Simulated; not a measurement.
**Energy of AlN along a strain of the cell**

System: AlN (Imm2, 2 atoms in the cell).
Method: DFT r2SCAN, scalar-relativistic, plane waves, PAW, no spin polarisation.

The 7 runs differ only in the geometry, by a strain of the cell at fixed fractional positions. Against run 4, the strain is εxy = η. The structure derives from a Materials Project entry.

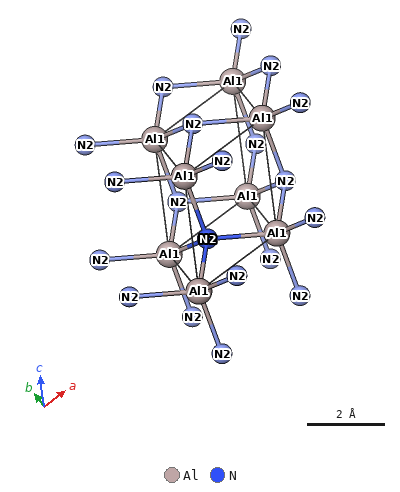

Figure 1. The structure of run 4 (ball-and-stick view of the reduced cell, seen slightly off an axis; neighbours outside the cell are drawn fainter; atoms are numbered from 1 in the order of the input). An atom can appear more than once, as a periodic image.

### Input of run 4
```yaml
crystal:
  lattice:
    - [0.0109245031, 2.1849006282, 2.1849006282]
    - [2.1849006282, 0.0109245031, 2.1849006282]
    - [2.1958251313, 2.1958251313, 0.0]
  atoms:
    - { symbol: Al, position: [0.0, 0.0, 0.0] }
    - { symbol: "N", position: [0.75, 0.75, 0.75] }
basis:
  ecutwfc: 500
kpoints:
  mp_grid: { grid: [10, 10, 10] }
hamiltonian:
  xc: r2scan
scf:
  occupations: { method: gaussian, width: 0.05 }
output:
  forces: true
  stress: true
  eigenvalues: true
```

Command:
```bash
dft run input.yaml --threads 1 --pin off --max-ram 2560MiB --backend cpu --events-out ev --progress --plain --runs-dir out
```

Lattice vectors (Å) and fractional positions of run 4:
```
   0.010925    2.184901    2.184901
   2.184901    0.010925    2.184901
   2.195825    2.195825    0.000000
Al  0.000000  0.000000  0.000000
N   0.750000  0.750000  0.750000
```

Run 5 differs from it as follows:
```diff
-    - [0.0109245031, 2.1849006282, 2.1849006282]
-    - [2.1849006282, 0.0109245031, 2.1849006282]
-    - [2.1958251313, 2.1958251313, 0.0]
+    - [0.0163867547, 2.1849006282, 2.1849006282]
+    - [2.1849006282, 0.0163867547, 2.1849006282]
+    - [2.2012873829, 2.2012873829, 0.0]
```

### Results, with one run withheld

| run | strain parameter η (%) | free energy per atom, from the lowest run given (meV) | pressure (GPa) | gap on the mesh (eV) |
| --- | --- | --- | --- | --- |
| 1 | −2.5001 | 12.04 | 0.42 | 3.79 |
| 2 | −1.5000 | 2.86 | 0.10 | 3.88 |
| 3 | −0.2500 | 0.00 | 0.00 | 3.93 |
| 4 | 0.0000 | 0.57 | 0.02 | 3.91 |
| 5 | 0.2500 | ? | ? | ? |
| 6 | 0.7500 | 4.58 | 0.16 | 3.86 |
| 7 | 1.0000 | 6.68 | 0.23 | 3.84 |

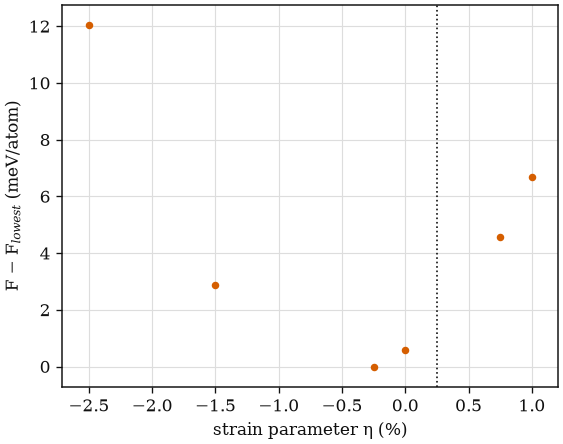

Figure 2. Free energy per atom of the runs given; the dotted line marks run 5.

What should run 5 give?

A cubic polynomial in the coordinate, fitted to the 6 runs given, misses them by under 0.01 meV per atom. With x = η + 0.4167, it reads F = −0.17233 + 0.51243 x + 3.0551 x² − 0.0020967 x³ (meV per atom). At run 5 it gives 1.53 meV per atom, and the run itself gives 1.53. The fit has its minimum at η = −0.5006 %. The gap on the mesh lies between 3.79 eV (run 1) and 3.93 eV (run 3); run 5 has 3.89 eV. These are gaps of this functional on this mesh, which can miss the band edges; they aren't the measured gap.

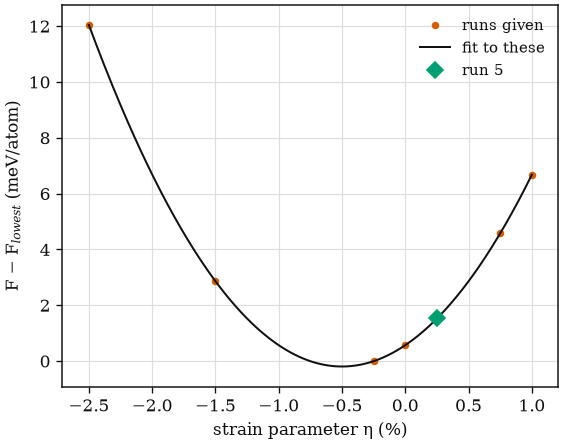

Figure 3. The fit and the withheld run.

### Output, shortened to warnings, some set-up lines, iterations and results (run 5)
```
Basis set: ecut = 500 eV, 531 PW (Γ), exchange–correlation on 96×96×96 points (64 copies of the dense FFT grid, shifted against one another)
Symmetry: 4 space group operations
k-points: 171 of 1000 (time reversal used)
Initial density: superposition of atomic densities (neutral atoms: chi_scale 0, normalization atom), corrected by the library's trained network
[...]
SCF iter   1: F=—  HF=-928.363439 eV  |F-HF|=—  |Δ(HF+E_count)|=         —  Δρ=6.95e-3  dr2=1.09e-2  dr2_τ=1.56e-1  ethr=1.77e-3  ⟨swp⟩=4.6  Hψ=10088  notcnv=0
SCF iter   2: F=—  HF=-928.433986 eV  |F-HF|=—  |Δ(HF+E_count)|=   7.05e-2  Δρ=4.60e-3  dr2=1.93e-3  dr2_τ=2.05e-4  ethr=1.36e-4  ⟨swp⟩=2.2  Hψ=4132  notcnv=0
SCF iter   3: F=—  HF=-928.433788 eV  |F-HF|=—  |Δ(HF+E_count)|=   1.99e-4  Δρ=1.06e-3  dr2=1.56e-4  dr2_τ=3.66e-5  ethr=2.41e-5  ⟨swp⟩=1.0  Hψ=1376  notcnv=0
SCF iter   4: F=—  HF=-928.433764 eV  |F-HF|=—  |Δ(HF+E_count)|=   2.40e-5  Δρ=2.16e-4  dr2=1.06e-5  dr2_τ=5.82e-7  ethr=1.95e-6  ⟨swp⟩=2.1  Hψ=2066  notcnv=0
SCF iter   5: F=—  HF=-928.433762 eV  |F-HF|=—  |Δ(HF+E_count)|=   2.09e-6  Δρ=4.52e-5  dr2=4.88e-7  dr2_τ=4.03e-8  ethr=1.32e-7  ⟨swp⟩=2.6  Hψ=2003  notcnv=0
SCF iter   6: F=-928.433762 eV  HF=-928.433762 eV  |F-HF|=2.49e-8  |Δ(HF+E_count)|=   2.76e-8  Δρ=1.55e-5  dr2=5.92e-8  dr2_τ=1.05e-9  ethr=1.25e-9  ⟨swp⟩=5.1  Hψ=6887  …
SCF 1 converged in 6 iterations: F = -928.433762 eV  dr2 = 5.92e-8
SCF converged after 6 iterations
Free energy (F): -928.433762 eV
Harris-Foulkes:  -928.433762 eV  (|F-HF|=2.49e-8)
Internal energy: -928.433762 eV  (E = F + TS)
E sigma→0 (E₀):  -928.433762 eV
Fermi energy:    8.680088 eV
--- Per-component energies (eV) ---
  E_band       = 11.408471
  E_kinetic    = 160.467036
  E_local      = -223.584712  (includes V_loc(G=0)·N_el)
  E_nonlocal   = 54.315308
  E_hartree    = 78.228365
  E_xc         = -98.827527
  E_vxc        = -119.112427  (∫ρ·V_xc dr)
  E_paw        = -602.468539  (= ΣΔE_a)
  E_vpaw       = -23.522491  (= ΣTr[D̂ρ^β])
  E_aug_tail   = 0.000017  (compensation charges beyond the density's cutoff)
  E_vtau       = 6.392794  (kinetic-family band-sum trace: ∫τ·v_τ [+ j·A + Jᵃ·Aᵃ] dr)
  E_ewald      = -296.474039
  E_core_change = -0.089673  (= ΣΔE_core)
  E_smearing   = -0.000000  (= −TS)
  E_closure    = 0.000000  (closes the sum)
  Σ components = -928.433762   (vs F -928.433762, Δ=0.00e0)
--- Forces (eV/Å), atoms counted from 1 ---
  atom   1  Al     0.00000000    -0.00000000    -0.12892793
  atom   2  N     -0.00000000     0.00000000     0.12894532
  max |Σ_I F_I| component: 1.74e-5 eV/Å
--- Stress (GPa, compression-positive) ---
        0.068172      -3.517980      -0.000000
       -3.517980       0.068172       0.000000
       -0.000000       0.000000       0.031795
  P = ⅓ Tr σ = 0.0560 GPa (0.560 kbar)
```

Timing: 7 timed runs behind this (r2SCAN single point; inputs of 2 atoms) took 9.9 to 13 s of wall time each (median 12 s), on one thread of Intel Xeon at 2.5 GHz (Skylake/Cascade Lake). The hosts were shared, and the program was a development build.
